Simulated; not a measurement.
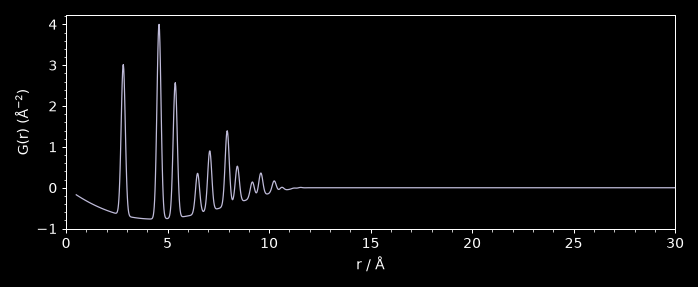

Computed X-ray G(r), with each pair weighted by the product of the atomic numbers (X-ray weights at Q = 0) and a uniform peak width σ = 0.10 Å, for spherical particles of CdTe with the bulk structure: the bulk G(r) is multiplied by the envelope of a sphere of diameter D, 1 − 3r/2D + r³/2D³, with no surface relaxation. The number density is 0.0293 atoms per Å³. Structure used: the geometry relaxed with DFT, PAW plane waves, pbesol.

Estimate the particle diameter.

Answer. About 12 Å (1.2 nm): the signal vanishes at r = D, fading from view somewhat earlier.

Roughly how many atoms does one particle hold?

Answer. About 26 (number density 0.0293 Å⁻³ times πD³/6).

The run behind this (2 atoms in its input) took 15 s (wall time) on 2 threads of Arm Neoverse V1. The host was shared, so the time is rough. The program was a development build.
